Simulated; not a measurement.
Band-structure calculation, with input and output: Ge (part 2 of 2)

The same run, continued: Ge (P4₃2₁2, 12 atoms in the cell); DFT PBEsol, spin-orbit coupling, plane waves, PAW; cutoff 420 eV, 6×6×6 k-mesh, Gaussian smearing of 0.02 eV. The structure derives from an entry of the Crystallography Open Database.

Geometry of the input (Å; fractional positions):
```
5.9247  0.0000  0.0000
0.0000  5.9247  0.0000
0.0000  0.0000  6.9712
Ge 0.0887  0.0887  0.0000
Ge 0.4113  0.5887  0.7500
Ge 0.9113  0.9113  0.5000
Ge 0.5887  0.4113  0.2500
Ge 0.1716  0.3694  0.2568
Ge 0.1306  0.6716  0.0068
Ge 0.8284  0.6306  0.7568
Ge 0.8694  0.3284  0.5068
Ge 0.6716  0.1306  -0.0068
Ge 0.6306  0.8284  0.2432
Ge 0.3284  0.8694  0.4932
Ge 0.3694  0.1716  0.7432
```

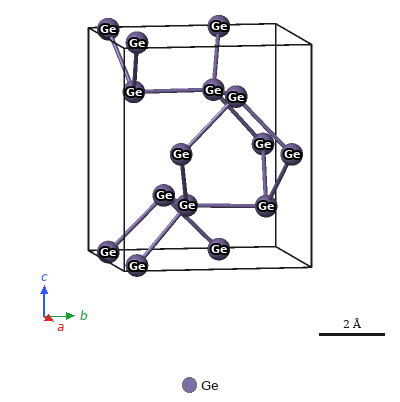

Fig. 1: The input geometry (ball-and-stick view of the cell of the calculation, seen slightly off an axis). An atom can appear more than once, as a periodic image.

## Output, continued
```
  k-point 1: bands = ["-15.3441", "-15.3430", "-15.3366", "-15.3366", "-15.3356", "-15.3346", "-15.3318", "-15.3302", "-15.3292", "-15.3267", "-15.3262", "-15.3240", "-15.3194", "-15.3184", "-15.3163", "-15.3161", "-15.3160", "-15.3138", "-15.3121", "-15.3088", "-15.3063", "-15.3056", "-15.3030", "-15.3028", "-15.3009", "-15.2953", "-15.2907", "-15.2894", "-15.2875", "-15.2869", "-15.2852", "-15.2800", "-15.2689", "-15.2689", "-15.2672", "-15.2656", "-15.2648", "-15.2636", "-15.2635", "-15.2626",
      "-15.2566", "-15.2547", "-15.2536", "-15.2534", "-15.2494", "-15.2493", "-15.2484", "-15.2479", "-14.7993", "-14.7902", "-14.7855", "-14.7799", "-14.7794", "-14.7710", "-14.7688", "-14.7679", "-14.7667", "-14.7604", "-14.7581", "-14.7575", "-14.7550", "-14.7548", "-14.7510", "-14.7493", "-14.7426", "-14.7412", "-14.7359", "-14.7342", "-14.7332", "-14.7314", "-14.7287", "-14.7223", "-14.7222", "-14.7219", "-14.7210", "-14.7206", "-14.7149", "-14.7108", "-14.7105", "-14.7070",
      "-14.6998", "-14.6977", "-14.6935", "-14.6923", "-14.6913", "-14.6909", "-14.6830", "-14.6739", "-14.6736", "-14.6733", "-14.6705", "-14.6655", "-14.6638", "-14.6566", "-14.6514", "-14.6474", "-14.6448", "-14.6407", "-14.6327", "-14.6325", "-14.6300", "-14.6209", "-14.6126", "-14.6122", "-14.6114", "-14.6092", "-14.6060", "-14.6048", "-14.6007", "-14.5999", "-14.5974", "-14.5969", "-14.5922", "-14.5912", "-14.5879", "-14.5878", "-14.5769", "-14.5730", "-14.5655", "-14.5642",
      "-3.2743", "-3.2743", "-1.5445", "-1.5441", "-0.2145", "-0.2131", "0.0293", "0.0317", "0.3312", "0.3373", "0.6761", "0.6786", "0.9343", "0.9377", "2.5366", "2.5444", "2.9977", "3.0092", "3.5875", "3.6144", "3.6693", "3.7018", "3.8505", "3.8556", "4.9001", "4.9089", "5.0590", "5.0747", "6.0446", "6.0580", "6.0772", "6.1197", "6.4142", "6.4358", "6.4410", "6.4547", "6.6765", "6.7200", "7.2444", "7.2990",
      "7.8486", "7.9145", "8.1182", "8.1360", "8.3105", "8.3106", "8.5635", "8.5717", "10.9676", "11.0145", "11.0324", "11.0546", "11.1956", "11.2279", "11.9390", "11.9524", "12.0398", "12.0448", "12.1067", "12.1256", "12.3075", "12.3433", "12.5073", "12.5457", "13.3829", "13.4092", "13.4171", "13.4368", "14.7963", "14.8045", "14.9845", "14.9935", "15.0047", "15.0228", "15.2863", "15.3087", "15.5093", "15.5729", "15.8525", "15.9050",
      "16.0046", "16.0136"]
  k-point 2: bands = ["-15.3432", "-15.3410", "-15.3393", "-15.3373", "-15.3371", "-15.3343", "-15.3332", "-15.3312", "-15.3261", "-15.3253", "-15.3244", "-15.3238", "-15.3195", "-15.3185", "-15.3183", "-15.3168", "-15.3167", "-15.3146", "-15.3114", "-15.3085", "-15.3051", "-15.3048", "-15.3044", "-15.3032", "-15.3032", "-15.2986", "-15.2897", "-15.2870", "-15.2864", "-15.2856", "-15.2836", "-15.2784", "-15.2710", "-15.2691", "-15.2690", "-15.2648", "-15.2647", "-15.2637", "-15.2635", "-15.2630",
      "-15.2556", "-15.2545", "-15.2532", "-15.2520", "-15.2511", "-15.2499", "-15.2480", "-15.2477", "-14.7990", "-14.7902", "-14.7826", "-14.7788", "-14.7763", "-14.7707", "-14.7690", "-14.7686", "-14.7684", "-14.7636", "-14.7613", "-14.7584", "-14.7565", "-14.7550", "-14.7508", "-14.7498", "-14.7475", "-14.7409", "-14.7394", "-14.7376", "-14.7315", "-14.7306", "-14.7293", "-14.7232", "-14.7200", "-14.7190", "-14.7187", "-14.7175", "-14.7136", "-14.7117", "-14.7114", "-14.7081",
      "-14.6979", "-14.6966", "-14.6955", "-14.6914", "-14.6914", "-14.6871", "-14.6840", "-14.6752", "-14.6745", "-14.6728", "-14.6653", "-14.6618", "-14.6614", "-14.6546", "-14.6534", "-14.6489", "-14.6465", "-14.6457", "-14.6356", "-14.6343", "-14.6245", "-14.6164", "-14.6162", "-14.6134", "-14.6101", "-14.6101", "-14.6072", "-14.6056", "-14.6029", "-14.6000", "-14.5964", "-14.5948", "-14.5927", "-14.5874", "-14.5865", "-14.5862", "-14.5837", "-14.5781", "-14.5623", "-14.5617",
      "-3.0472", "-3.0471", "-2.1654", "-2.1651", "0.0737", "0.0781", "0.2091", "0.2153", "0.3028", "0.3066", "0.7298", "0.7345", "1.3888", "1.3911", "2.0256", "2.0305", "2.8341", "2.8347", "3.4803", "3.5083", "3.7451", "3.7532", "3.7689", "3.7970", "4.6418", "4.6452", "4.8400", "4.8627", "6.1285", "6.1743", "6.4818", "6.4830", "6.9293", "6.9935", "7.0124", "7.0514", "7.0708", "7.1352", "7.2057", "7.2743",
      "7.6430", "7.6856", "8.0527", "8.0600", "8.2160", "8.2173", "8.3516", "8.3595", "10.5142", "10.5252", "10.7600", "10.7917", "11.1991", "11.2109", "11.2549", "11.2744", "11.7590", "11.8191", "11.8952", "11.9606", "12.2166", "12.2913", "12.7392", "12.7965", "13.3207", "13.3241", "14.2436", "14.2866", "14.3103", "14.3443", "14.7032", "14.7113", "14.9072", "14.9312", "15.1723", "15.1761", "15.2735", "15.2822", "15.4527", "15.4646",
      "15.6808", "15.6813"]
  k-point 39: bands = ["-15.3427", "-15.3427", "-15.3420", "-15.3420", "-15.3355", "-15.3355", "-15.3355", "-15.3355", "-15.3237", "-15.3237", "-15.3229", "-15.3229", "-15.3229", "-15.3229", "-15.3183", "-15.3183", "-15.3054", "-15.3054", "-15.3018", "-15.3018", "-15.3018", "-15.3018", "-15.3000", "-15.3000", "-15.2925", "-15.2925", "-15.2925", "-15.2925", "-15.2865", "-15.2865", "-15.2779", "-15.2779", "-15.2696", "-15.2696", "-15.2654", "-15.2654", "-15.2654", "-15.2654", "-15.2587", "-15.2587",
      "-15.2551", "-15.2551", "-15.2517", "-15.2517", "-15.2517", "-15.2517", "-15.2471", "-15.2471", "-14.7851", "-14.7851", "-14.7828", "-14.7828", "-14.7740", "-14.7740", "-14.7740", "-14.7740", "-14.7678", "-14.7678", "-14.7675", "-14.7675", "-14.7537", "-14.7537", "-14.7537", "-14.7537", "-14.7474", "-14.7474", "-14.7406", "-14.7406", "-14.7303", "-14.7303", "-14.7303", "-14.7303", "-14.7143", "-14.7143", "-14.7143", "-14.7143", "-14.7071", "-14.7071", "-14.7057", "-14.7057",
      "-14.6911", "-14.6911", "-14.6868", "-14.6868", "-14.6868", "-14.6868", "-14.6777", "-14.6777", "-14.6627", "-14.6627", "-14.6627", "-14.6627", "-14.6450", "-14.6450", "-14.6435", "-14.6435", "-14.6373", "-14.6373", "-14.6373", "-14.6373", "-14.6319", "-14.6319", "-14.6318", "-14.6318", "-14.6101", "-14.6101", "-14.6060", "-14.6060", "-14.6022", "-14.6022", "-14.6022", "-14.6022", "-14.5942", "-14.5942", "-14.5942", "-14.5942", "-14.5929", "-14.5929", "-14.5900", "-14.5900",
      "-1.1778", "-1.1778", "-1.1763", "-1.1763", "-1.1743", "-1.1743", "-1.1743", "-1.1743", "-0.1510", "-0.1510", "-0.1484", "-0.1484", "-0.1484", "-0.1484", "-0.1459", "-0.1459", "4.6635", "4.6635", "4.6701", "4.6701", "4.6701", "4.6701", "4.6793", "4.6793", "6.4489", "6.4489", "6.4489", "6.4489", "6.4515", "6.4515", "6.4972", "6.4972", "7.7448", "7.7448", "7.8090", "7.8090", "7.8090", "7.8090", "7.8124", "7.8124",
      "8.1807", "8.1807", "8.1807", "8.1807", "8.2091", "8.2091", "8.2192", "8.2192", "10.3655", "10.3655", "10.3894", "10.3894", "10.4067", "10.4067", "10.4067", "10.4067", "11.1297", "11.1297", "11.1297", "11.1297", "11.1392", "11.1392", "11.1417", "11.1417", "13.2369", "13.2369", "13.2976", "13.2976", "13.2976", "13.2976", "13.2994", "13.2994", "14.5695", "14.5695", "14.6092", "14.6092", "14.6092", "14.6092", "14.6131", "14.6131",
      "15.5410", "15.5410"]
--- Löwdin populations: 12 sites ---
  site symbol       q [e]
     0     Ge     13.9642
     1     Ge     13.9642
     2     Ge     13.9642
     3     Ge     13.9642
     4     Ge     13.9871
     5     Ge     13.9871
     6     Ge     13.9871
     7     Ge     13.9871
     8     Ge     13.9871
     9     Ge     13.9871
    10     Ge     13.9871
    11     Ge     13.9871
  spilling = 0.001468 (of n_electrons = 168.000000)
```

## File populations.tsv
```
# site	symbol	l	j	q
# orbitals = lowdin
# n_electrons = 168.000000
# spilling = 0.001468
0	Ge	0_4S	0.5	1.385204
0	Ge	1_4P	0.5	0.880414
0	Ge	1_4P	1.5	1.701781
0	Ge	2_3D	1.5	3.998776
0	Ge	2_3D	2.5	5.998014
1	Ge	0_4S	0.5	1.385204
1	Ge	1_4P	0.5	0.880414
1	Ge	1_4P	1.5	1.701781
1	Ge	2_3D	1.5	3.998776
1	Ge	2_3D	2.5	5.998014
2	Ge	0_4S	0.5	1.385204
2	Ge	1_4P	0.5	0.880414
2	Ge	1_4P	1.5	1.701781
2	Ge	2_3D	1.5	3.998776
2	Ge	2_3D	2.5	5.998014
3	Ge	0_4S	0.5	1.385204
3	Ge	1_4P	0.5	0.880414
3	Ge	1_4P	1.5	1.701781
3	Ge	2_3D	1.5	3.998776
3	Ge	2_3D	2.5	5.998014
4	Ge	0_4S	0.5	1.406855
4	Ge	1_4P	0.5	0.880495
4	Ge	1_4P	1.5	1.702925
4	Ge	2_3D	1.5	3.998782
4	Ge	2_3D	2.5	5.998023
5	Ge	0_4S	0.5	1.406855
5	Ge	1_4P	0.5	0.880495
5	Ge	1_4P	1.5	1.702925
5	Ge	2_3D	1.5	3.998782
5	Ge	2_3D	2.5	5.998023
6	Ge	0_4S	0.5	1.406855
6	Ge	1_4P	0.5	0.880495
6	Ge	1_4P	1.5	1.702925
6	Ge	2_3D	1.5	3.998782
6	Ge	2_3D	2.5	5.998023
7	Ge	0_4S	0.5	1.406855
7	Ge	1_4P	0.5	0.880495
7	Ge	1_4P	1.5	1.702925
7	Ge	2_3D	1.5	3.998782
7	Ge	2_3D	2.5	5.998023
8	Ge	0_4S	0.5	1.406855
8	Ge	1_4P	0.5	0.880495
8	Ge	1_4P	1.5	1.702925
8	Ge	2_3D	1.5	3.998782
8	Ge	2_3D	2.5	5.998023
9	Ge	0_4S	0.5	1.406855
9	Ge	1_4P	0.5	0.880495
9	Ge	1_4P	1.5	1.702925
9	Ge	2_3D	1.5	3.998782
9	Ge	2_3D	2.5	5.998023
10	Ge	0_4S	0.5	1.406855
10	Ge	1_4P	0.5	0.880495
10	Ge	1_4P	1.5	1.702925
10	Ge	2_3D	1.5	3.998782
10	Ge	2_3D	2.5	5.998023
11	Ge	0_4S	0.5	1.406855
11	Ge	1_4P	0.5	0.880495
11	Ge	1_4P	1.5	1.702925
11	Ge	2_3D	1.5	3.998782
11	Ge	2_3D	2.5	5.998023
```

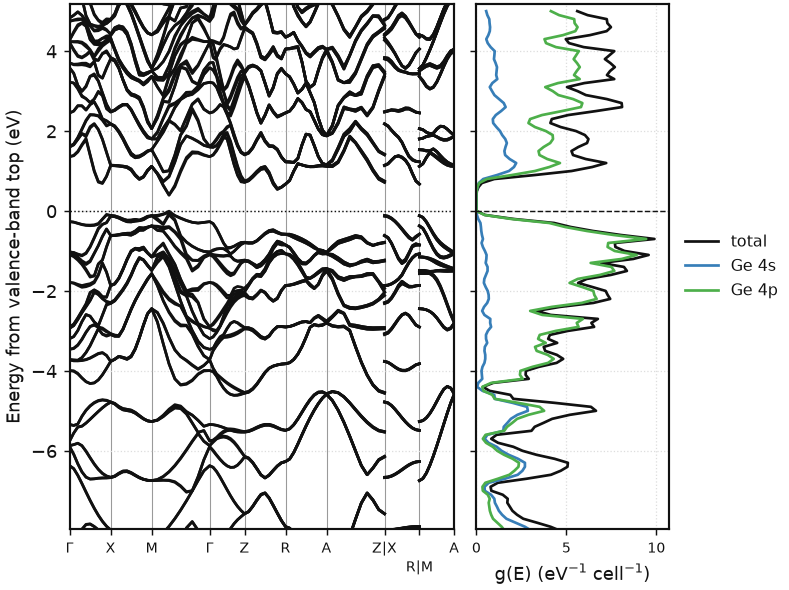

Fig. 2: Band structure along Γ–X–M–Γ–Z–R–A–Z|X–R|M–A and density of states (projected on Löwdin-orthogonalised atomic shells), with energies from the valence-band top. There is a gap of 0.40 eV on this path, direct, at between M and Γ.

## Results in brief

| quantity | value |
| --- | --- |
| outcome | converged |
| space group (tolerance 0.01 Å) | P4₃2₁2 (96) |
| electrons treated | 168 |
| free energy | −51041.7803 eV |
| Fermi energy | 9.451 eV |
| gap on the k-point mesh | 0.42 eV |
| gap on the band path | 0.40 eV |
| net moment of the cell | 0.00 μB |
| integrated absolute moment | 0.00 μB |
| pressure | 0.00 GPa |
| largest force (length of the vector) | 0.007 eV/Å |
| hardware | 8 threads of Intel Xeon @ 2.50GHz (Skylake/Cascade Lake), 189 GiB of memory available, shared host |
| wall time | 7.3 min (CPU time 56 min) |
| peak memory | 9 GiB |
